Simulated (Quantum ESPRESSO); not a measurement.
# Run report: SnS2, geometry relaxation (part 2 of 2)

SnS2 (P-3m1, 3 atoms in the cell); Kohn-Sham DFT of a periodic cell, rev-vdW-DF2, PseudoDojo 0.4.1 SR PBE standard, no spin polarisation (Quantum ESPRESSO 7.5); cutoff 979.61 eV, 6×6×4 k-mesh, fermi-dirac of 0.05 eV. The structure derives from an entry of the Crystallography Open Database.

Geometry of the input (Å; fractional positions):
```
3.6390  0.0000  0.0000
-1.8195  3.1515  0.0000
0.0000  0.0000  5.8680
Sn 0.0000  0.0000  0.0000
S  0.6667  0.3333  0.7500
S  0.3333  0.6667  0.2500
```

## What the program printed, continued
```
   -14.3446 -14.2495 -14.2451 -14.1964 -14.1929  -5.8687  -4.6766   0.4038
     2.8175   4.6181   4.7977   5.6420   6.2210   8.3558  11.7332  13.1540
    13.4595  13.8101  16.3771  16.8863

          k = 0.0000-0.5774 0.0775 (  4664 PWs)   bands (ev):

   -14.3662 -14.2536 -14.2469 -14.1812 -14.1782  -5.1928  -4.5466  -0.2508
     2.2373   4.0600   4.1695   5.7725   6.3848   8.2767  11.1776  12.7616
    12.9001  13.9374  16.9457  17.9095

          k = 0.0000-0.5774 0.2326 (  4684 PWs)   bands (ev):

   -14.3664 -14.2537 -14.2470 -14.1812 -14.1781  -5.1193  -4.5967  -0.3700
     1.9075   4.2869   4.7120   6.0440   6.1279   8.0778  11.3619  12.4069
    13.1565  13.4947  16.9761  18.5689

          k = 0.1667 0.2887 0.0775 (  4695 PWs)   bands (ev):

   -14.3227 -14.2639 -14.2333 -14.2165 -14.1932  -6.2421  -4.5855   0.8241
     3.2701   3.5933   5.2898   5.5809   6.5856   9.4418  12.1927  12.5358
    13.2923  13.9511  14.5403  16.9682

          k = 0.1667 0.2887 0.2326 (  4681 PWs)   bands (ev):

   -14.3229 -14.2639 -14.2334 -14.2165 -14.1931  -6.1279  -4.7871   0.9377
     3.2557   4.0398   4.9805   5.6383   6.2656   9.4253  12.0381  12.7475
    13.4326  13.8838  15.4018  16.0448

          k = 0.1667 0.4811 0.0775 (  4678 PWs)   bands (ev):

   -14.3427 -14.2652 -14.2406 -14.1998 -14.1789  -5.2938  -4.4230  -0.1858
     2.6516   3.3589   4.3575   5.2272   6.0832   8.8602  12.3960  12.8468
    13.5618  14.2160  15.6823  16.9993

          k = 0.1667 0.4811 0.2326 (  4687 PWs)   bands (ev):

   -14.3429 -14.2653 -14.2407 -14.1997 -14.1788  -5.2117  -4.5047  -0.2087
     2.3630   3.3055   4.3243   5.7517   6.3689   8.9842  12.3658  12.4150
    13.3167  14.0947  15.6605  17.0672

          k = 0.3333 0.5774 0.0775 (  4662 PWs)   bands (ev):

   -14.3062 -14.3062 -14.2157 -14.2157 -14.1837  -4.6265  -4.6265  -0.5675
     3.0418   3.0418   3.4147   5.4573   5.4573   8.7955  13.4072  13.4072
    14.3207  14.6213  15.7868  15.7868

          k = 0.3333 0.5774 0.2326 (  4686 PWs)   bands (ev):

   -14.3063 -14.3063 -14.2157 -14.2157 -14.1836  -4.6123  -4.6123  -0.5100
     2.6709   2.6709   3.1392   6.2244   6.2244   9.5499  12.2536  12.2536
    13.8493  15.0536  16.2865  16.2872

          k = 0.0000 0.1925-0.0775 (  4681 PWs)   bands (ev):

   -14.3037 -14.2701 -14.2274 -14.2202 -14.2108  -6.8336  -4.9000   1.1804
     4.1266   5.2451   5.2910   6.6371   6.6482   9.6753  11.1448  12.1813
    12.4591  14.3656  15.9285  16.3046

          k = 0.0000 0.1925-0.2326 (  4689 PWs)   bands (ev):

   -14.3038 -14.2701 -14.2274 -14.2201 -14.2108  -6.7120  -5.1508   1.6920
     4.1894   5.2151   5.3659   5.8513   6.5296   9.6327  11.4347  12.4360
    12.5155  14.2251  15.3665  16.4971

          k = 0.0000 0.3849-0.0775 (  4702 PWs)   bands (ev):

   -14.3444 -14.2495 -14.2450 -14.1964 -14.1931  -5.9789  -4.5122   0.5719
     2.5480   4.0224   4.4800   6.4141   6.5007   8.8527  11.3828  12.8211
    12.8731  13.4890  16.2257  17.8066

          k = 0.0000 0.3849-0.2326 (  4681 PWs)   bands (ev):

   -14.3446 -14.2495 -14.2450 -14.1964 -14.1929  -5.8706  -4.6803   0.5636
     2.5010   4.5518   4.5909   6.0883   6.2757   8.7557  11.4539  12.5846
    13.2647  13.4963  16.7651  17.6002

          k =-0.1667 0.4811-0.0775 (  4678 PWs)   bands (ev):

   -14.3427 -14.2652 -14.2406 -14.1998 -14.1789  -5.2939  -4.4265  -0.1356
     2.4503   3.6356   4.0366   5.4962   6.0404   8.9364  12.3659  12.9257
    13.4476  13.7176  15.8454  17.4770

          k =-0.1667 0.4811-0.2326 (  4687 PWs)   bands (ev):

   -14.3429 -14.2653 -14.2407 -14.1997 -14.1788  -5.2116  -4.5084  -0.1570
     2.2014   3.4687   4.1755   5.8298   6.4036   9.1690  11.7882  12.8823
    13.1553  13.7273  16.3688  16.8414

     the Fermi energy is     7.3876 ev

!    total energy              =    -201.85228088 Ry
     estimated scf accuracy    <          4.1E-10 Ry
     smearing contrib. (-TS)   =      -0.00000001 Ry
     internal energy E=F+TS    =    -201.85228087 Ry

     The total energy is F=E-TS. E is the sum of the following terms:
     one-electron contribution =     -83.79849951 Ry
     hartree contribution      =      56.39190556 Ry
     xc contribution           =     -56.87299953 Ry
     ewald contribution        =    -117.57268739 Ry

     convergence has been achieved in   9 iterations

     Forces acting on atoms (cartesian axes, Ry/au):

     atom    1 type  1   force =    -0.00000000    0.00000000    0.00000000
     atom    2 type  2   force =     0.00000000    0.00000000   -0.01650922
     atom    3 type  2   force =    -0.00000000   -0.00000000    0.01650922

     Total force =     0.023348     Total SCF correction =     0.000033

     Computing stress (Cartesian axis) and pressure

          total   stress  (Ry/bohr**3)                   (kbar)     P=       36.39
   0.00026530   0.00000000   0.00000000           39.03        0.00        0.00
   0.00000000   0.00026530   0.00000000            0.00       39.03        0.00
  -0.00000000  -0.00000000   0.00021151           -0.00       -0.00       31.11

=------------------------------------------------------------------------------=
   JOB DONE.
=------------------------------------------------------------------------------=
```

## File dynmat.out
```
This program is part of the open-source Quantum ESPRESSO suite
     for quantum simulation of materials; please cite
         "P. Giannozzi et al., J. Phys.:Condens. Matter 21 395502 (2009);
         "P. Giannozzi et al., J. Phys.:Condens. Matter 29 465901 (2017);
         "P. Giannozzi et al., J. Chem. Phys. 152 154105 (2020);
          URL
     in publications or presentations arising from this work. More details at

     Reading Dynamical Matrix from file dyn
     ...Force constants read
     ...epsilon and Z* read
     Acoustic Sum Rule: || Z*(ASR) - Z*(orig)|| =    1.764164E-01
     Acoustic Sum Rule: ||dyn(ASR) - dyn(orig)||=    5.360490E-03
     A direction for q was not specified:TO-LO splitting will be absent

     Polarizability (A^3 units)
     multiply by 0.274792 for Clausius-Mossotti correction
        47.171871   -0.000000    0.000000
        -0.000000   47.171871    0.000000
         0.000000    0.000000   32.853251

     IR activities are in (D/A)^2/amu units

# mode   [cm-1]    [THz]      IR
    1     -0.00   -0.0000    0.0000
    2      0.00    0.0000    0.0000
    3      0.00    0.0000    0.0000
    4    202.12    6.0594   14.0294
    5    202.12    6.0594   14.0294
    6    203.90    6.1128    0.0000
    7    203.90    6.1128    0.0000
    8    308.07    9.2356    0.0000
    9    337.21   10.1092    2.1683

Electronic dielectric permittivity tensor (relative, adimensional)
         9.808625   -0.000000    0.000000
        -0.000000    9.808625    0.000000
         0.000000    0.000000    7.134842

 ... with zone-center polar mode contributions
        20.692546   -0.000000    0.000000
        -0.000000   20.692546   -0.000000
         0.000000   -0.000000    7.739207

=------------------------------------------------------------------------------=
   JOB DONE.
=------------------------------------------------------------------------------=
```

## File dynmat_lo.out
```
This program is part of the open-source Quantum ESPRESSO suite
     for quantum simulation of materials; please cite
         "P. Giannozzi et al., J. Phys.:Condens. Matter 21 395502 (2009);
         "P. Giannozzi et al., J. Phys.:Condens. Matter 29 465901 (2017);
         "P. Giannozzi et al., J. Chem. Phys. 152 154105 (2020);
          URL
     in publications or presentations arising from this work. More details at

     Reading Dynamical Matrix from file dyn
     ...Force constants read
     ...epsilon and Z* read
     Acoustic Sum Rule: || Z*(ASR) - Z*(orig)|| =    1.764164E-01
     Acoustic Sum Rule: ||dyn(ASR) - dyn(orig)||=    5.360490E-03

     Polarizability (A^3 units)
     multiply by 0.274792 for Clausius-Mossotti correction
        47.171871   -0.000000    0.000000
        -0.000000   47.171871    0.000000
         0.000000    0.000000   32.853251

     IR activities are in (D/A)^2/amu units

# mode   [cm-1]    [THz]      IR
    1     -0.00   -0.0000    0.0000
    2     -0.00   -0.0000    0.0000
    3      0.00    0.0000    0.0000
    4    202.12    6.0594   14.0294
    5    202.12    6.0594   14.0294
    6    203.90    6.1128    0.0000
    7    203.90    6.1128    0.0000
    8    308.07    9.2356    0.0000
    9    351.20   10.5287    2.1683

=------------------------------------------------------------------------------=
   JOB DONE.
=------------------------------------------------------------------------------=
```

## Trajectory as extended XYZ (Å, eV, eV/Å), 6 frames, from step=0 to step=5
```
3
Lattice="3.6390 0.0000 0.0000 -1.8195 3.1515 0.0000 0.0000 0.0000 5.8680" Properties=species:S:1:pos:R:3:forces:R:3 step=0 energy=-2746.34019
Sn    0.0000    0.0000    0.0000    0.0000   0.0000   0.0000
S     1.8195    1.0505    4.4010    0.0000   0.0000  -0.4245
S     0.0000    2.1010    1.4670    0.0000   0.0000   0.4245
3
Lattice="3.6390 0.0000 0.0000 -1.8195 3.1515 0.0000 0.0000 0.0000 5.8680" Properties=species:S:1:pos:R:3:forces:R:3 step=1 energy=-2746.34671
Sn    0.0000    0.0000    0.0000    0.0000   0.0000   0.0000
S     1.8195    1.0505    4.3923    0.0000   0.0000  -0.3222
S     0.0000    2.1010    1.4757    0.0000   0.0000   0.3222
3
Lattice="3.6390 0.0000 0.0000 -1.8195 3.1515 0.0000 0.0000 0.0000 5.8680" Properties=species:S:1:pos:R:3:forces:R:3 step=2 energy=-2746.35183
Sn    0.0000    0.0000    0.0000    0.0000   0.0000   0.0000
S     1.8195    1.0505    4.3827    0.0000   0.0000  -0.2112
S     0.0000    2.1010    1.4853    0.0000   0.0000   0.2112
3
Lattice="3.6390 0.0000 0.0000 -1.8195 3.1515 0.0000 0.0000 0.0000 5.8680" Properties=species:S:1:pos:R:3:forces:R:3 step=3 energy=-2746.35555
Sn    0.0000    0.0000    0.0000    0.0000   0.0000   0.0000
S     1.8195    1.0505    4.3682    0.0000   0.0000  -0.0471
S     0.0000    2.1010    1.4998    0.0000   0.0000   0.0471
3
Lattice="3.6390 0.0000 0.0000 -1.8195 3.1515 0.0000 0.0000 0.0000 5.8680" Properties=species:S:1:pos:R:3:forces:R:3 step=4 energy=-2746.35575
Sn    0.0000    0.0000    0.0000    0.0000   0.0000   0.0000
S     1.8195    1.0505    4.3641    0.0000   0.0000  -0.0007
S     0.0000    2.1010    1.5039    0.0000   0.0000   0.0007
3
Lattice="3.6390 0.0000 0.0000 -1.8195 3.1515 0.0000 0.0000 0.0000 5.8680" Properties=species:S:1:pos:R:3:forces:R:3 step=5 energy=-2746.35575
Sn    0.0000    0.0000    0.0000    0.0000   0.0000   0.0000
S     1.8195    1.0505    4.3640    0.0000   0.0000   0.0000
S     0.0000    2.1010    1.5040    0.0000   0.0000   0.0000
```

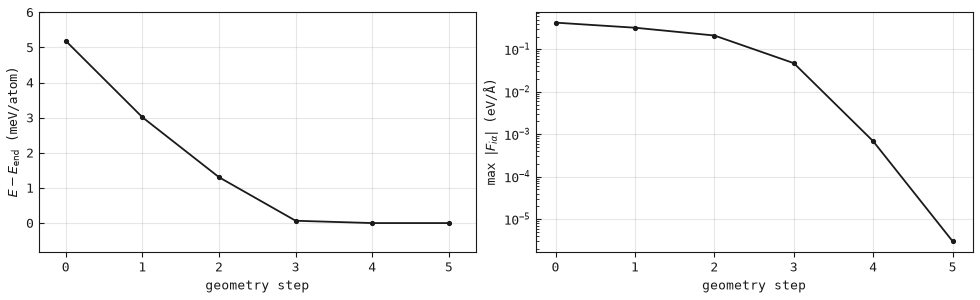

**Figure 1.** Progress of the relaxation, step by step (steps are counted from 0).

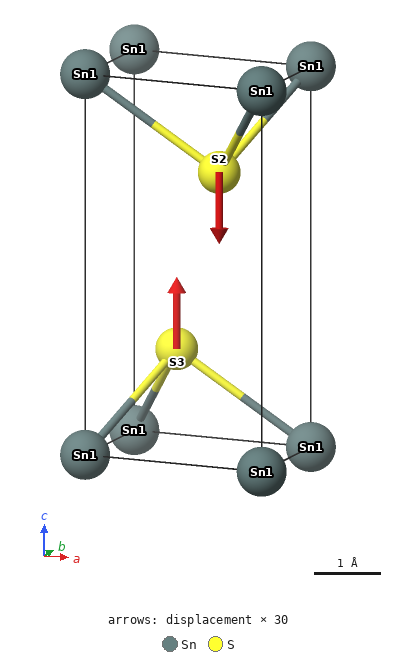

**Figure 2.** The starting structure with the displacements as red arrows, magnified 30 times (ball-and-stick view of the cell of the calculation, seen slightly off an axis). After 5 geometry steps the energy has fallen by 5.2 meV per atom. Largest force component: 0.42 eV/Å at the start, under 0.0001 eV/Å at the end. The largest moves, 0.037 Å, are those of S2 and S3. Sn stays in place. The cell doesn't change. Among the contacts that change: Sn1–S2 2.562 → 2.584 Å. The space group stays P-3m1 (No. 164). (Atoms are counted from 1 in the order of the input.)

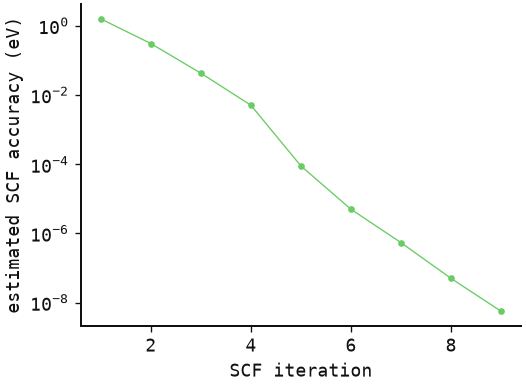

**Figure 3.** Convergence of the self-consistent field: estimated SCF accuracy against the iteration. The field takes 9 iterations in all.

## Key numbers

- outcome: converged
- space group (tolerance 0.01 Å): P-3m1 (164)
- electrons treated: 26
- free energy: −2746.3557 eV
- Fermi energy: 7.369 eV
- gap on the k-point mesh: 1.29 eV
- pressure: 1.98 GPa
- final volume: 67.30 Å³
- largest force (length of the vector) at the end: under 0.001 eV/Å
- final cell: a = 3.639 Å, b = 3.639 Å, c = 5.868 Å, α = 90.00°, β = 90.00°, γ = 120.00°
- ε∞ (xx, yy, zz): 9.81, 9.81, 7.13
- Born charges (mean of the diagonal): Sn1 (3.97 e); S2, S3 (−2.05 e)
- hardware: 1 thread of Arm Neoverse V1, 24 GiB of memory available, shared host
- wall time: 24 min
- peak memory: 0.24 GiB

Also noted for this run: potentials made for another functional; mesh may be thin for the dielectric tensor; SCF correction compared to forces is large. Points of doubt noted for this run: mesh may be thin for the dielectric tensor; potentials made for another functional.
